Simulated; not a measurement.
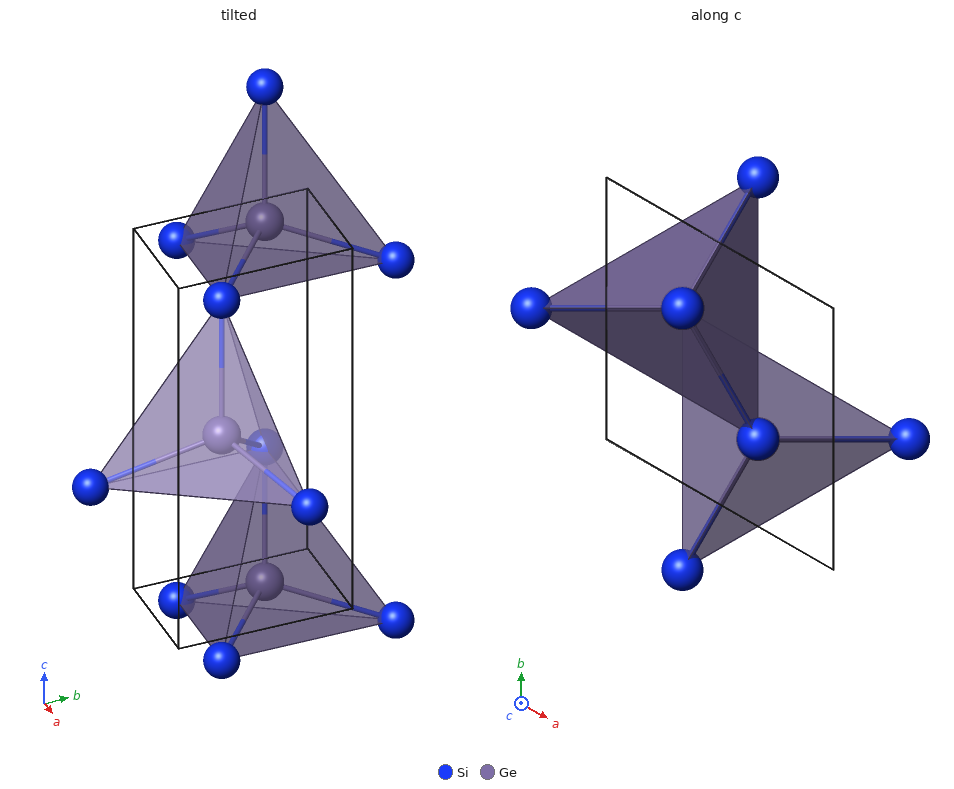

Drawn in the polyhedral manner and seen slightly off an axis and along the c axis. One conventional unit cell is framed, with atoms on its boundary repeated. A few atoms beyond the faces are included.

SiGe, space group P6_3mc (No. 186), a = 4.10 Å, b = 4.10 Å, c = 6.61 Å, α = 90.00°, β = 90.00°, γ = 120.00°.

The numbers come from DFT r2SCAN, scalar-relativistic, plane waves, PAW, using a 500 eV plane-wave basis, Brillouin-zone sampling on a 12×12×4 mesh, Gaussian smearing of 0.05 eV, no spin polarisation.

### Is it conducting or gapped at this level?

A semiconductor at this level, with a gap of 0.18 eV on the k-mesh (the true edges may lie between mesh points, so the gap can be somewhat smaller).

### How far is the cell from zero pressure?

The computed pressure is -7.7 GPa (stretched: it would shrink). The stress isn't hydrostatic: its largest component is 8.9 GPa in size.

The initial geometry was a structure listed in the Materials Project. The cell was then strained or its atoms displaced on purpose. The program was used for an electronic-structure calculation on it.

At this level of theory the run's own cell isn't at rest (stretched, at -8 GPa), so its distances can differ from those at equilibrium, the more so the softer the solid.

Cost: the r2SCAN single point behind this (4 atoms in its input) took 10 s on one thread of Intel Xeon 6975P-C (Granite Rapids), with a peak memory of 0.58 GiB. The command was `dft run input.yaml --threads 1 --pin off --max-ram 2560MiB --backend cpu --events-out ev --progress --plain --runs-dir out`. The host was shared, so the time is rough. The program was a development build.
